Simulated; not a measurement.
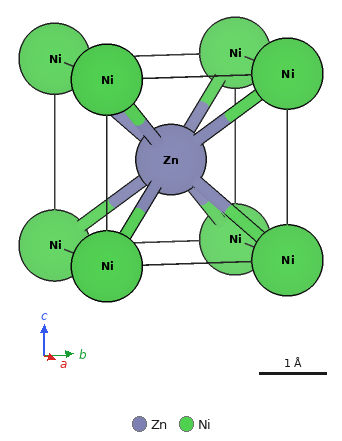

Normal modes of solid ZnNi, at the zone centre. The picture is a ball-and-stick view of the cell of the calculation, seen slightly off an axis.

Theory: DFT LDA, scalar-relativistic, plane waves, PAW. Settings: plane-wave cutoff 420 eV; k-point mesh 14 × 14 × 14; occupations fermi dirac; smearing width 0.15 eV; no spin polarisation.

The frequencies depend somewhat on the k-mesh and the smearing.

### Which optical modes does it have, at what frequencies, and is it stable there?

The calculation's cell holds 2 atoms, so there are 3 optical modes, in 1 level. The optical modes span T₁u. No level is unstable.

```tsv
level	symmetry	frequency (cm⁻¹)	activity
1	T₁u	259	infrared-active
```

The crystal is a metal, so free carriers screen the infrared response.

The displacement patterns (one member of each degenerate set):

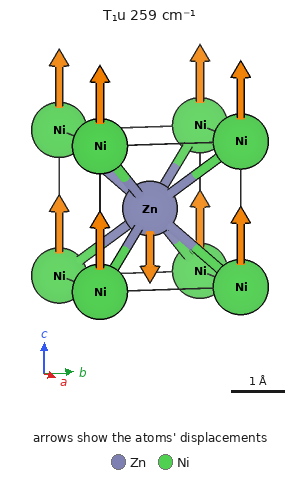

Cost: a run of the LDA phonon calculation behind this took 33 s of wall time on one thread of Arm Neoverse V1, with a peak memory of 0.69 GiB. The host was shared with other jobs. The program was a development build.
